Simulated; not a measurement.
# Geometry relaxation, with input and output: WO3

The run: geometry relaxation of WO3 (Pm-3m, 4 atoms in the cell). Method and program: DFT PBE, scalar-relativistic, plane waves, PAW, no spin polarisation.

The structure derives from a Materials Project entry. It belongs to a series of runs on one base structure; here: cell and atoms relaxed tightly for response.

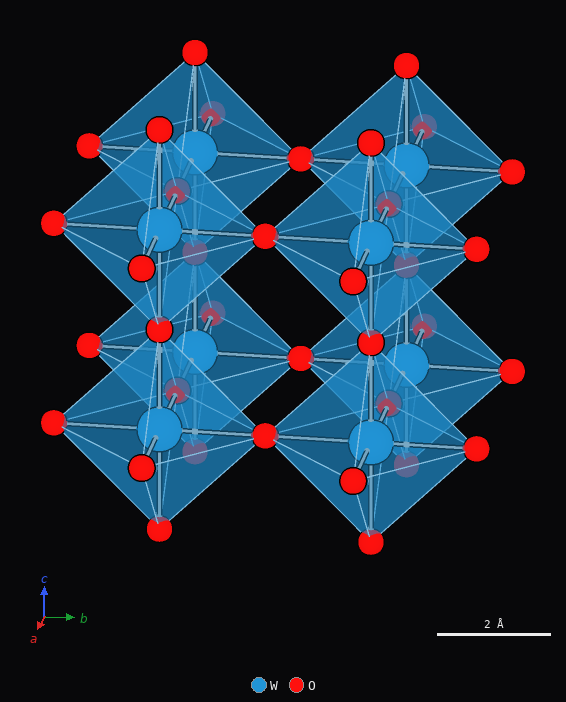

Figure 1. The starting structure (polyhedral view of the cell of the calculation, seen at an oblique angle; polyhedra are completed across the faces of the cell).

## Input
```yaml
crystal:
  lattice:
    - [3.8261309332, 0.0, 0.0]
    - [0.0, 3.8261309332, 0.0]
    - [0.0, 0.0, 3.8261309332]
  atoms:
    - { symbol: W, position: [0.0, 0.0, 0.0] }
    - { symbol: O, position: [0.0, 0.0, 0.5] }
    - { symbol: O, position: [0.0, 0.5, 0.0] }
    - { symbol: O, position: [0.5, 0.0, 0.0] }
basis:
  ecutwfc: 420
kpoints:
  mp_grid: { grid: [8, 8, 8] }
hamiltonian:
  xc: pbe
scf:
  occupations: { method: fixed }
output:
  forces: true
  stress: true
  eigenvalues: true
  write_density: true
  write_potential: true
  elf: true
  volumetric_format: npy
relax:
  adjacent_minimum: "off"
  f_tol: 0.001
  max_steps: 60
  cell: { stress_tol: 0.01 }
```

Launched with:
```bash
dft run input.yaml --threads 1 --pin off --max-ram 3072MiB --backend cpu --events-out ev --progress --plain --runs-dir out
```

## What the program printed
```
Engine: dft, x86_64-unknown-linux-gnu
Pseudopotentials: kind: paw
Pseudopotential: W, paw, valence charge 14, recommended cutoff 420 eV (normal), W.paw
Pseudopotential: O, paw, valence charge 6, recommended cutoff 420 eV (normal), O.paw
Functional definition: PBE
  parameter kappa = 0.804
  parameter beta = 0.06672455060314922
  exchange = pbe_x(kappa = kappa, mu = beta*pi^2/3)
  correlation = pbe_c(beta = beta)
Crystal: 4 atoms, lattice volume = 56.012 Å³
Basis set: ecut = 420 eV, 1045 PW (Γ), exchange–correlation on 54×54×54 points (8 copies of the dense FFT grid, shifted against one another)
Bands: 20, of which v1, the nominal top of the filled ones, is band 16 counted from 1 (15 counted from 0)
Symmetry: 48 space group operations
Space group: Pm-3m (ITA 221), of the structure as read, at distance tolerance 3.8e-5 Å
k-points: 35 of 512
Non-local potential: W, projectors of the file, l = 0: 3, l = 1: 2, l = 2: 2, l = 3: 1
Non-local potential: O, projectors of the file, l = 0: 2, l = 1: 2, l = 2: 1
PAW form: soft (Blöchl's): semilocal exchange-correlation on the pseudo side does not see the compensation charge
PAW one-centre angular grid: W, 590 points (default); XC on 64 Gauss nodes
PAW one-centre angular grid: O, 110 points (default); XC on 64 Gauss nodes
Initial density: superposition of atomic densities (neutral atoms: chi_scale 0, normalization atom), corrected by the library's trained network
Initial wavefunctions: pseudopotential atomic-orbital guess
Functional: x = pbe(κ = 0.804, μ = 0.2195149727645171), c = pbe(β = 0.06672455060314922)
SCF iter   1: F=—  HF=-12088.265130 eV  |F-HF|=—  |Δ(HF+E_count)|=         —  Δρ=3.27e-3  dr2=1.19e-3  ethr=1.77e-3  ⟨swp⟩=4.6  Hψ=3045  notcnv=0  defer=54
preconditioner: auto → Resta (q_TF=auto, 2.485 Å⁻¹)  ε∞=5.7  [insulator: Δε(μ)=0.638 eV  Ē_g=11.170 eV  n_scr=18 (ndim 8)  ℏωp=24.3 eV  f_vac=0.201  ε∞_Penn≈5.7]
SCF iter   2: F=—  HF=-12088.265240 eV  |F-HF|=—  |Δ(HF+E_count)|=   1.10e-4  Δρ=1.67e-3  dr2=3.12e-4  ethr=3.73e-6  ⟨swp⟩=2.0  Hψ=1617  notcnv=0  defer=62
SCF iter   3: F=—  HF=-12088.265206 eV  |F-HF|=—  |Δ(HF+E_count)|=   3.42e-5  Δρ=5.93e-4  dr2=1.66e-4  ethr=9.75e-7  ⟨swp⟩=2.0  Hψ=1183  notcnv=0  defer=61
SCF iter   4: F=—  HF=-12088.265170 eV  |F-HF|=—  |Δ(HF+E_count)|=   3.51e-5  Δρ=6.87e-5  dr2=1.58e-6  ethr=5.18e-7  ⟨swp⟩=2.5  Hψ=1061  notcnv=0  defer=31
SCF iter   5: F=—  HF=-12088.264126 eV  |F-HF|=—  |Δ(HF+E_count)|=   1.04e-3  Δρ=3.62e-5  dr2=4.13e-7  ethr=4.94e-9  ⟨swp⟩=2.9  Hψ=1309  notcnv=0  defer=16
SCF iter   6: F=-12088.264127 eV  HF=-12088.264127 eV  |F-HF|=1.84e-8  |Δ(HF+E_count)|=   2.56e-7  Δρ=1.01e-5  dr2=5.09e-8  ethr=3.13e-10  ⟨swp⟩=10.6  Hψ=5558  notcnv=0
SCF 1 converged in 6 iterations: F = -12088.264127 eV  dr2 = 5.09e-8
  greatest PAW one-centre occupation: 1.000 electrons in one spin orbital (limit 2), on the W atom at site 0 (counted from 0), in its partial waves of l = 0
relax step   1: F+E_penalty+E_count = -12088.26412664 eV  Δ(F+E_penalty+E_count) = +0.000e0 eV  max|allowed force component| = 7.342e-30 eV/Å  Δτ_max = 0.0000 Å  P = +0.004 GPa  Ω = 56.012 Å³  (6 SCF iters, dr2 threshold 1.00e-7 eV, accepted)
Initial density: handed on by an earlier stage of this run
Initial wavefunctions: pseudopotential atomic-orbital guess (no wavefunctions were taken with the density)
iter 1 solved again at ethr=9.67e-9 eV; its pass at ethr=3.10e-3 eV (dr2=3.10e-6 eV) is discarded
SCF iter   1: F=—  HF=-12088.265171 eV  |F-HF|=—  |Δ(HF+E_count)|=         —  Δρ=2.84e-5  dr2=2.29e-7  ethr=9.67e-9  ⟨swp⟩=4.0  Hψ=5410  notcnv=0  defer=61
preconditioner: auto → Resta (q_TF=auto, 2.485 Å⁻¹)  ε∞=5.7  [insulator: Δε(μ)=0.628 eV  Ē_g=11.168 eV  n_scr=18 (ndim 8)  ℏωp=24.3 eV  f_vac=0.204  ε∞_Penn≈5.7]
SCF iter   2: F=—  HF=-12088.264127 eV  |F-HF|=—  |Δ(HF+E_count)|=   1.04e-3  Δρ=1.81e-5  dr2=1.35e-7  ethr=7.16e-10  ⟨swp⟩=3.0  Hψ=1488  notcnv=0  defer=61
SCF iter   3: F=—  HF=-12088.264127 eV  |F-HF|=—  |Δ(HF+E_count)|=   2.20e-8  Δρ=7.22e-6  dr2=1.65e-8  ethr=4.22e-10  ⟨swp⟩=2.8  Hψ=1035  notcnv=0  defer=61
SCF iter   4: F=—  HF=-12088.264127 eV  |F-HF|=—  |Δ(HF+E_count)|=   2.54e-9  Δρ=1.89e-6  dr2=3.02e-9  ethr=5.15e-11  ⟨swp⟩=2.1  Hψ=1016  notcnv=0  defer=61
SCF iter   5: F=—  HF=-12088.264127 eV  |F-HF|=—  |Δ(HF+E_count)|=  8.17e-10  Δρ=9.99e-7  dr2=4.18e-10  ethr=9.44e-12  ⟨swp⟩=2.3  Hψ=956  notcnv=0  defer=61
SCF iter   6: F=—  HF=-12088.264127 eV  |F-HF|=—  |Δ(HF+E_count)|=  3.82e-11  Δρ=7.13e-7  dr2=1.09e-10  ethr=1.31e-12  ⟨swp⟩=2.0  Hψ=824  notcnv=0  defer=61
SCF iter   7: F=—  HF=-12088.264127 eV  |F-HF|=—  |Δ(HF+E_count)|=  1.09e-11  Δρ=3.53e-7  dr2=2.47e-11  ethr=1.00e-12  ⟨swp⟩=1.0  Hψ=700  notcnv=0  defer=61
SCF iter   8: F=—  HF=-12088.264127 eV  |F-HF|=—  |Δ(HF+E_count)|=  5.46e-12  Δρ=1.24e-7  dr2=3.41e-12  ethr=1.00e-12  ⟨swp⟩=1.0  Hψ=700  notcnv=0  defer=61
SCF iter   9: F=-12088.264127 eV  HF=-12088.264127 eV  |F-HF|=9.09e-12  |Δ(HF+E_count)|=  3.64e-12  Δρ=4.50e-8  dr2=3.66e-13  ethr=1.00e-12  ⟨swp⟩=10.2  Hψ=3549  notcnv=0
SCF 2 converged in 9 iterations: F = -12088.264127 eV  dr2 = 3.66e-13
relax step   2: F+E_penalty+E_count = -12088.26412665 eV  Δ(F+E_penalty+E_count) = -1.838e-8 eV  max|allowed force component| = 6.779e-30 eV/Å  Δτ_max = 0.0000 Å  P = +0.003 GPa  Ω = 56.012 Å³  stress off target by 3.14e-3 GPa  SCF on the basis re-selected at this cell (its energy is not comparable with the rows above)  (9 SCF iters)
```

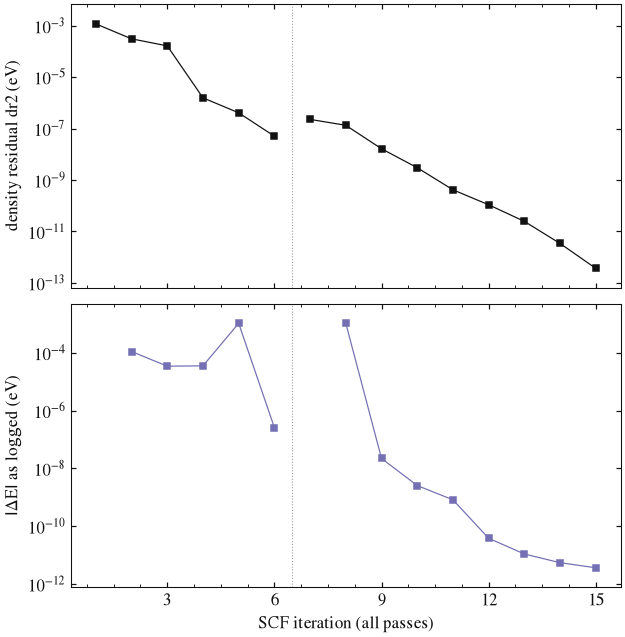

Figure 2. Convergence of the self-consistent field: density residual dr2 and size of the energy change against the SCF iteration. The dotted lines part the SCF passes of the relaxation: geometry steps, rejected trials and re-solves on a re-selected basis. The passes take 6 and 9 iterations.

```
basis re-selected at this cell: Δ(F+E_penalty+E_count) = -1.838e-8 eV, ΔP = -0.001 GPa vs the last step (what re-selecting the basis moved, of the pressure what is left beyond the Pulay correction that the steps carried, after the strain that the cell walked since its last selection, with what the two solves' SCF thresholds leave and, on support functions, any second-order correction that the steps lacked; it is no measure of the basis error at this ecutwfc). This SCF's stress stands 3.14e-3 GPa from its target on what of the cell is left free (relax.cell.stress_tol is 1.00e-2 GPa) and its largest allowed force component is 6.78e-30 eV/Å (relax.f_tol is 1.00e-3 eV/Å): within both
SCF converged after 9 iterations
Free energy (F): -12088.264127 eV
Harris-Foulkes:  -12088.264127 eV  (|F-HF|=9.09e-12)
Internal energy: -12088.264127 eV  (E = F + TS)
E sigma→0 (E₀):  -12088.264127 eV
Fermi energy:    5.870070 eV
--- Per-component energies (eV) ---
  E_band       = -356.031288
  E_kinetic    = 968.699764
  E_local      = -2734.537816  (includes V_loc(G=0)·N_el)
  E_nonlocal   = 140.727529
  E_hartree    = 1007.828371
  E_xc         = -484.880578
  E_vxc        = -516.453363  (∫ρ·V_xc dr)
  E_paw        = -9035.273904  (= ΣΔE_a)
  E_vpaw       = -230.131508  (= ΣTr[D̂ρ^β])
  E_aug_tail   = 0.007364  (compensation charges beyond the density's cutoff)
  E_ewald      = -1950.834856
  E_smearing   = -0.000000  (= −TS)
  E_closure    = 0.000000  (closes the sum)
  Σ components = -12088.264127   (vs F -12088.264127, Δ=0.00e0)
--- Forces (eV/Å), atoms counted from 1 ---
  atom   1  W     -0.00000000    -0.00000000     0.00000000
  atom   2  O      0.00000000    -0.00000000     0.00000000
  atom   3  O      0.00000000     0.00000000     0.00000000
  atom   4  O     -0.00000000    -0.00000000     0.00000000
  max |Σ_I F_I| component: 1.45e-29 eV/Å
--- Stress (GPa, compression-positive) ---
        0.003136      -0.000000       0.000000
        0.000000       0.003136       0.000000
        0.000000       0.000000       0.003136
  P = ⅓ Tr σ = 0.0031 GPa (0.031 kbar)
--- Band table (eV; the first three rows and the last of 35) ---
  k-point 0: bands = ["-68.9668", "-33.1525", "-33.1525", "-33.1525", "-12.4876", "-11.7055", "-11.7055", "2.7987", "2.7987", "2.7987", "4.7318", "4.7318", "4.7318", "4.8443", "4.8443", "4.8443", "6.4978", "6.4978", "6.4978", "11.3231"]
  k-point 1: bands = ["-68.9668", "-33.1627", "-33.1521", "-33.1521", "-12.4148", "-11.7026", "-11.5980", "2.2857", "2.7767", "2.7767", "4.2426", "4.2426", "4.3796", "4.6871", "4.8093", "4.8093", "6.5054", "7.2270", "7.2270", "11.3249"]
  k-point 2: bands = ["-68.9667", "-33.1869", "-33.1509", "-33.1509", "-12.2936", "-11.6954", "-11.2456", "0.8935", "2.6845", "2.6845", "3.5910", "3.5910", "3.8536", "4.5858", "4.8139", "4.8139", "6.5237", "8.4459", "8.4459", "11.3293"]
  k-point 34: bands = ["-68.9662", "-33.2136", "-33.2136", "-33.2136", "-10.4675", "-10.4675", "-10.4675", "-1.1581", "-1.1581", "-0.6453", "0.6047", "0.6047", "0.6047", "5.8701", "5.8701", "5.8701", "11.2515", "11.2515", "11.2515", "15.0773"]
--- Relaxed structure (1 steps of the walk, 1 accepted, 1 SCFs on fresh bases) ---
  F+E_penalty+E_count = -12088.26412665 eV   max|allowed force component| = 6.779e-30 eV/Å   (the final SCF, on the basis selected at the relaxed cell)
  cell:  # Å, volume = 56.0118 Å³
    - [3.8261309332, 0.0, 0.0]
    - [0.0, 3.8261309332, 0.0]
    - [0.0, 0.0, 3.8261309332]
  atoms:
    - { symbol: W, position: [0.0, 0.0, 0.0] }
    - { symbol: O, position: [0.0, 0.0, 0.5] }
    - { symbol: O, position: [0.0, 0.5, 0.0] }
    - { symbol: O, position: [0.5, 0.0, 0.0] }
```

## Trajectory as extended XYZ (Å, eV, eV/Å), 2 frames, from step=1 to step=2
```
4
Lattice="3.8261 0.0000 0.0000 0.0000 3.8261 0.0000 0.0000 0.0000 3.8261" Properties=species:S:1:pos:R:3:forces:R:3 step=1 energy=-12088.26413 pressure_GPa=0.00
W     0.0000    0.0000    0.0000    0.0000   0.0000   0.0000
O     0.0000    0.0000    1.9131    0.0000   0.0000   0.0000
O     0.0000    1.9131    0.0000    0.0000   0.0000   0.0000
O     1.9131    0.0000    0.0000    0.0000   0.0000   0.0000
4
Lattice="3.8261 0.0000 0.0000 0.0000 3.8261 0.0000 0.0000 0.0000 3.8261" Properties=species:S:1:pos:R:3:forces:R:3 step=2 energy=-12088.26413 pressure_GPa=0.00
W     0.0000    0.0000    0.0000    0.0000   0.0000   0.0000
O     0.0000    0.0000    1.9131    0.0000   0.0000   0.0000
O     0.0000    1.9131    0.0000    0.0000   0.0000   0.0000
O     1.9131    0.0000    0.0000    0.0000   0.0000   0.0000
```

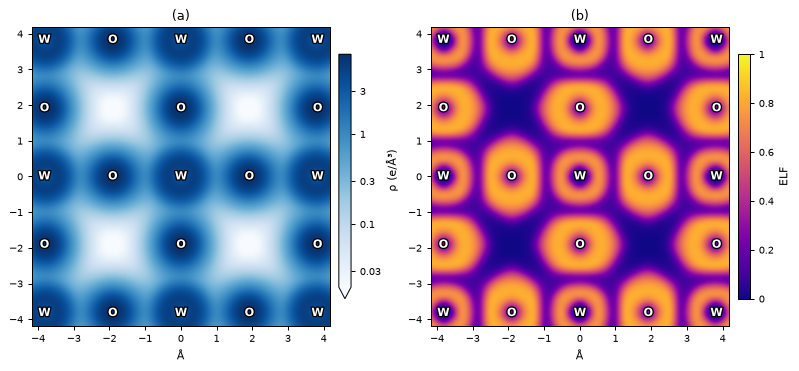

Figure 3. (a) valence pseudo-density; (b) electron localisation function on the (100) plane of the conventional cell. W–O (1.91 Å): ρ is about 1.1 e/Å³ halfway; the ELF peaks at about 0.80 in the valence shell of O, 0.6 Å from its nucleus, and drops to about 0.25 between the two atoms. Away from the nuclei the density in this plane falls to 0.02 e/Å³ at its lowest. The strong features right at W lie inside the PAW spheres (semicore, d or f shells) and say nothing about bonding. In a PAW calculation such maps are meaningful between the atoms, not at the nuclei.

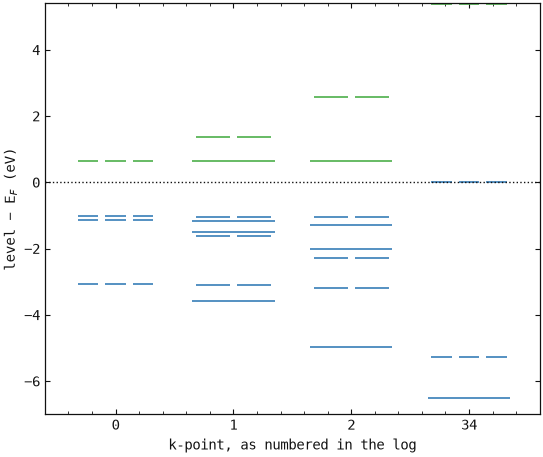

Figure 4. Kohn–Sham levels near the Fermi level (dotted) at the few k-points that the log prints; levels within 0.02 eV of each other stand side by side. Among these points the highest filled and lowest empty levels are 0.63 eV apart, which is the gap on the mesh.

## Summary

| quantity | value |
| --- | --- |
| outcome | converged |
| space group (tolerance 0.01 Å) | Pm-3m (221) |
| electrons treated | 32 |
| free energy | −12088.2641 eV |
| Fermi energy | 5.870 eV |
| gap on the k-point mesh | 0.63 eV |
| pressure | 0.00 GPa |
| final volume | 56.01 Å³ |
| largest force (length of the vector) at the end | under 0.001 eV/Å |
| final cell | a = 3.826 Å, b = 3.826 Å, c = 3.826 Å, α = 90.00°, β = 90.00°, γ = 90.00° |
| hardware | 1 thread of Intel Xeon @ 2.50GHz (Skylake/Cascade Lake), 64 GiB of memory available, shared host |
| wall time | 5.4 s |
| peak memory | 0.41 GiB |

## Remarks

Spin–orbit coupling is left out, which matters for W.
